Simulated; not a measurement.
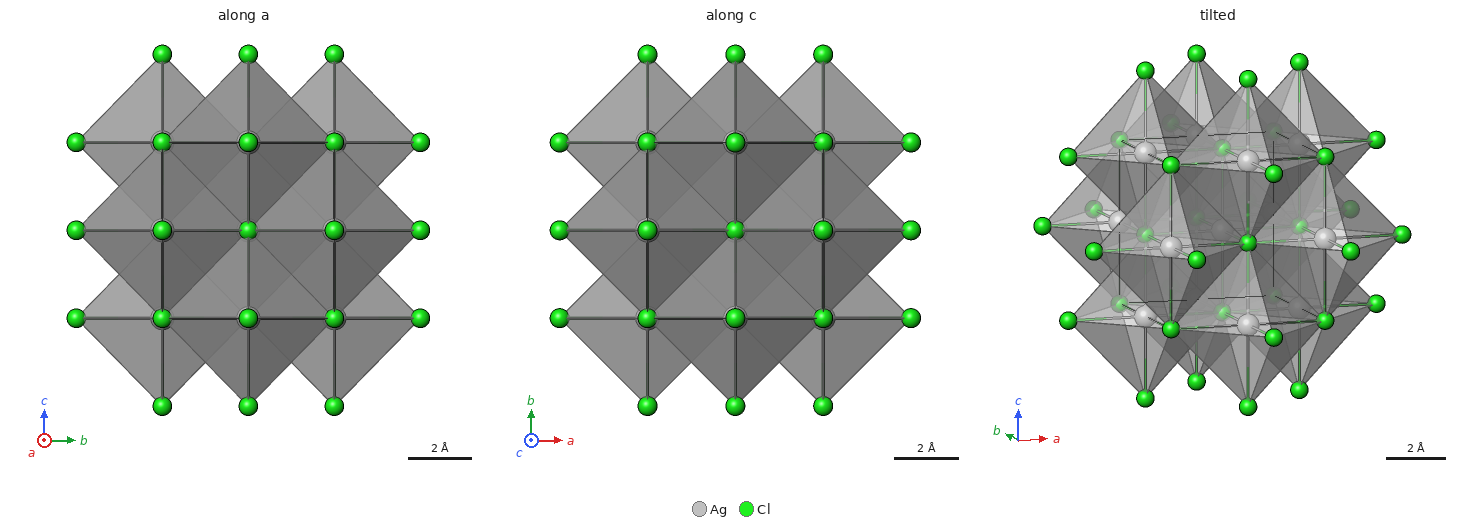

We look at a polyhedral model of the crystal along the a axis, along the c axis and slightly off an axis. The drawn cell (a repeat of the simulation cell) is drawn as a box. Some atoms of the next cells are drawn as well. Cell: a = 5.505 Å, b = 5.505 Å, c = 5.629 Å, α = 90.00°, β = 90.00°, γ = 90.00°.

In words:

The solid is AgCl. Strictly the space group is I4/mmm (No. 139, within 0.01 Å). It is a distorted form of a face-centred cubic structure, space group Fm-3m (No. 225) within 0.25 Å: rock salt (NaCl type). Atoms per cell: 8 (4 Ag, 4 Cl). The polyhedra are AgCl6 octahedra; they share corners and edges. Ag is coordinated by six Cl in an octahedral arrangement at about 2.8 Å. Cl is surrounded by six Ag in an octahedral arrangement at about 2.8 Å. The bonds build a three-dimensional framework.

The structure comes from a structure as deposited in the Crystallography Open Database. The cell was then strained or its atoms displaced on purpose. A calculation with the program used it as input.

Time and hardware: the run behind this (2 atoms in its input) took 10 s of wall time on one thread (processor not recorded). The program was a development build.
